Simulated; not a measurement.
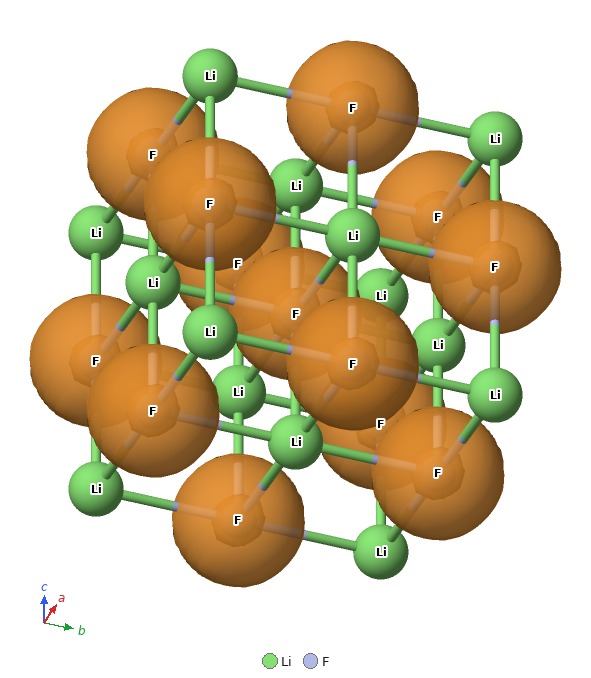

The picture shows: LiF. Isosurface of the electron localisation function at 0.7 (orange), seen at an oblique angle. Core shells and regions of very low density are left out. Sticks mark near contacts.

Space group Fm-3m; computed pressure about 15 GPa in this cell.

Method: DFT PBEsol, scalar-relativistic, plane waves, PAW.

```
Li F
1.0
     3.81052    0.00000    0.00000
     0.00000    3.81052    0.00000
     0.00000    0.00000    3.81052
Li F
4 4
Direct
  0.00000 0.00000 0.00000
  0.50000 0.50000 0.00000
  0.50000 0.00000 0.50000
  0.00000 0.50000 0.50000
  0.50000 0.00000 0.00000
  0.00000 0.50000 0.00000
  0.00000 0.00000 0.50000
  0.50000 0.50000 0.50000
```

**Identify the bonds, lone pairs and shells in this picture.**

At this value the surface marks out four regions wrapped around F (the valence shell of each), counted in one cell of 8 atoms. Regions shared between cells count once.

Values along the shortest contacts:
Li–F (1.91 Å): the ELF peaks at about 0.80 in the valence shell of F, 0.5 Å from its nucleus, and falls to about 0 next to Li: an ionic contact with no shared pair.

**Metal or insulator at this level of theory?**

It is gapped, with a Kohn–Sham gap of 10.5 eV on the k-point mesh, an upper bound to the gap of this method.

Cost: the PBEsol cell relaxation behind this (2 atoms in its input) took 11 s of wall time on one thread of Arm Neoverse N1, with a peak memory of 0.26 GiB. Command: `dft run input.yaml --threads 1 --pin off --max-ram 2560MiB --backend cpu --events-out ev --progress --plain --runs-dir out`. The host was shared with other jobs. The program was a development build.
